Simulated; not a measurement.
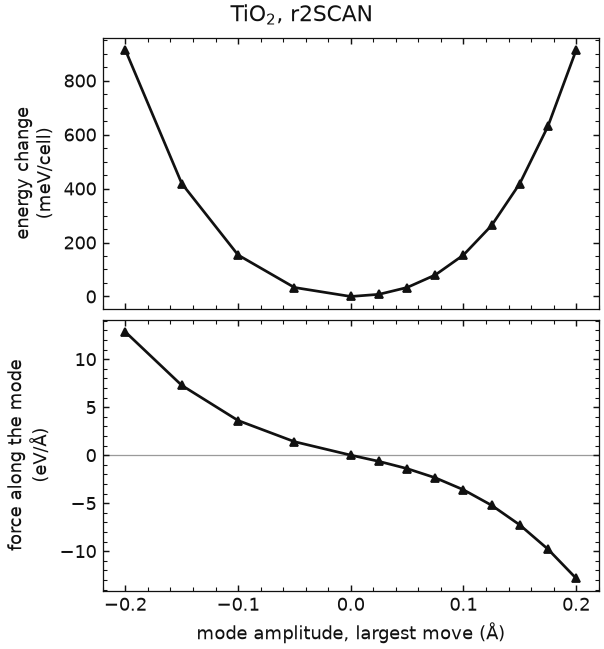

The figure shows the energy change and force along the mode against mode amplitude for TiO₂, space group P4_2/mnm (No. 136).

Structure:
```yaml
crystal:
  lattice:
    - [4.59736, 0.00000, 0.00000]
    - [0.00000, 4.59736, 0.00000]
    - [0.00000, 0.00000, 2.99288]
  atoms:
    - { symbol: Ti, position: [0.00000, 0.00000, 0.00000] }
    - { symbol: Ti, position: [0.50000, 0.50000, 0.50000] }
    - { symbol: O, position: [0.30514, 0.30514, 0.00000] }
    - { symbol: O, position: [0.19486, 0.80514, 0.50000] }
    - { symbol: O, position: [0.69486, 0.69486, 0.00000] }
    - { symbol: O, position: [0.80514, 0.19486, 0.50000] }
```

Displacement pattern for amplitude 1 (x, y, z for each atom, in the order of the cell):
```json
{"atom": "Ti1", "x": "0.00", "y": "0.00", "z": "0.67"}
{"atom": "Ti2", "x": "0.00", "y": "0.00", "z": "0.67"}
{"atom": "O3", "x": "0.00", "y": "0.00", "z": "-1.00"}
{"atom": "O4", "x": "0.00", "y": "0.00", "z": "-1.00"}
{"atom": "O5", "x": "0.00", "y": "0.00", "z": "-1.00"}
{"atom": "O6", "x": "0.00", "y": "0.00", "z": "-1.00"}
```

How it was computed, with an electronic-structure code: a normal mode of the cell frozen into a crystal at growing amplitude, by plane-wave density functional theory with PAW datasets, free energies less that of the undisturbed cell; scalar-relativistic. Level: r2SCAN+U, no spin polarisation.

- wave cutoff: 500 eV
- k mesh: 6×6×8
- occupations: Gaussian
- smearing width: 0.05 eV
- k shift: (0, 0, 0) (mesh steps)
- start: relaxed

The points at mode amplitude −0.15, −0.05, 0.1 and 0.2 follow from computed ones by symmetry.

**Does the undistorted structure sit at the bottom of the curve?**

Yes: the energy rises on both sides of the starting structure, which is therefore a minimum along this path.

**What does the force along the mode do across the range?**

It falls from 12.8 eV/Å at mode amplitude −0.200 Å to −12.8 eV/Å at 0.200 Å, and changes sign near 0.000 Å.

**What does the calculation give for the harmonic force constant k (E = k x²/2 near the start)?**

25.3 eV/Å².

Timing: 9 of the runs behind this (r2SCAN+U single point; inputs of 6 atoms) needed 8.2 to 14 s of wall time each (median 11 s), on 2 threads of AMD EPYC 7R43 (Zen 3). Launch command: `dft run input.yaml --threads 2 --pin off --max-ram 5120MiB --backend cpu --events-out ev --progress --plain --runs-dir out`. The hosts were shared with other jobs. The program was a development build.
